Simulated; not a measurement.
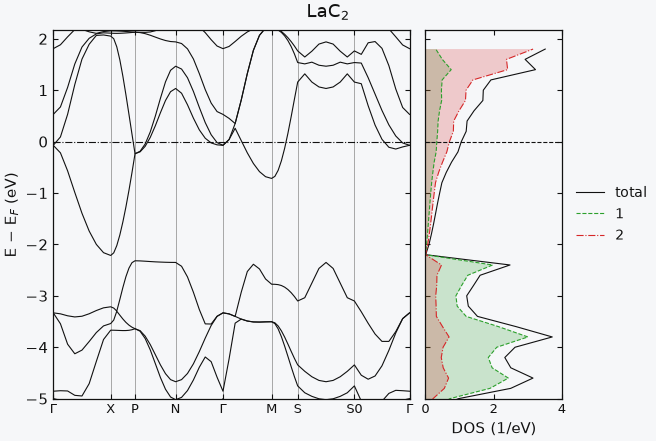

Band structure and density of states. Energies are counted from the Fermi level. The path runs straight from each named point to the next. The partial curves are projected on Löwdin-orthogonalised atomic shells.

The material is LaC2, space group I4/mmm, 3 atoms in the cell.

Computed with an electronic-structure code: DFT, PBE, PAW with the program's default frozen-core files, scalar-relativistic, no spin polarisation, 12×12×15 k mesh, 420 eV cutoff, Fermi-Dirac smearing of 0.08 eV.

### Assign each number in the legend. The candidates: C, La.

1 is C; 2 is La.

### Does this material conduct, going by its bands?

A metal: 2 bands cross the Fermi level along this path.

The atoms aren't at rest in this cell (largest force 1.3 eV/Å), so the relaxed material can differ.

Run time: the run behind this (3 atoms in its input) needed 36 s of wall time on one thread (processor not recorded). The program was a development build.
